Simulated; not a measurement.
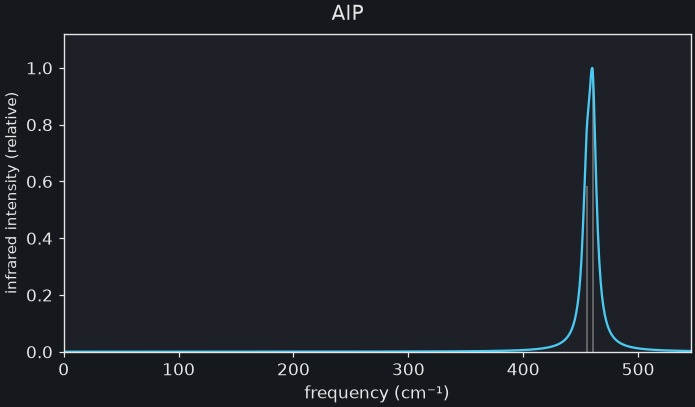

Plotted: infrared spectrum of the zone-centre phonons for AlP, space group P6_3mc (No. 186). Lines are broadened by Lorentzians of 8 cm⁻¹ full width; the spectrum is scaled to its strongest line. These are zero-field (TO) frequencies; inactive modes don't show.

Starting cell:
```xyz
4
Lattice="3.7944 0.0000 0.0000 -1.8972 3.2861 0.0000 0.0000 0.0000 6.2338" Properties=species:S:1:pos:R:3 pbc="T T T"
Al    0.0000    2.1907    0.0014
Al    1.8972    1.0954    3.1183
P     0.0000    2.1907    2.3363
P     1.8972    1.0954    5.4532
```

How it was computed, with an electronic-structure code: infrared-active and silent optical phonons at the zone centre of an insulator with atoms at rest in the given cell, intensity summed over the level, zero macroscopic field, imaginary frequencies are negative; PAW. Level: PBEsol, no spin polarisation.

wave cutoff 420 eV; k mesh 12×12×6; occupations fixed; pressure 5 GPa.

> Which are the strongest infrared lines?

The strongest infrared line is at 460.4 cm⁻¹, followed by 455.2 (59 % of it).

Cost: the PBEsol phonon run behind this took 2.7 min (wall time) on one thread of AMD EPYC 7R43 (Zen 3), with a peak memory of 1.2 GiB. Command: `dft run input.yaml --threads 1 --pin off --max-ram 3072MiB --backend cpu --events-out ev --progress --plain --runs-dir out`. The host was shared with other jobs. The program was a development build.
